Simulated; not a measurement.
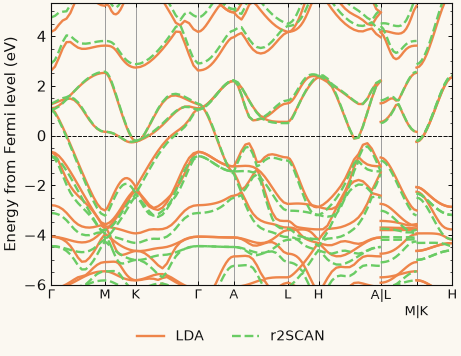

Band structures of CdI2-type PtTe$_{2}$, space group P-3m1, 3 atoms in the cell (a = 4.010 Å, c = 5.201 Å (hexagonal axes)), by two methods on the same cell. Each is counted from its own Fermi level.

What changes from one method to the other?

Both give a metal. Levels within 1 eV of the Fermi level in either run differ by 0.07 eV on average and by 0.19 eV at most (between Γ and M). Filled levels 1 to 5 eV under it lie 0.30 eV deeper on average in r2SCAN than in LDA.

Settings. LDA: built-in PAW, no spin polarisation, no spin-orbit coupling, 8×8×5 k mesh, 420 eV cutoff, Fermi-Dirac smearing of 0.05 eV. r2SCAN: built-in PAW, no spin polarisation, no spin-orbit coupling, 8×8×5 k mesh, 500 eV cutoff, Fermi-Dirac smearing of 0.05 eV.

Bands are joined in order of energy. The cell is at 2 GPa in LDA and 7 GPa in r2SCAN. Spin-orbit coupling is left out, which matters for Pt and Te. The PAW data sets were made with another functional. The k mesh is thin for a metal, so its Fermi level is uncertain.

Wall-clock times with 3 atoms in the input: LDA band structure, 4.3 s on 2 threads of Intel Xeon Platinum 8375C (Ice Lake); r2SCAN band structure, 5.8 s on 2 threads of AMD EPYC 9R14 (Zen 4). The times give a sense of scale, and aren't a controlled comparison. The hosts were shared, so the times are rough. The program was a development build.
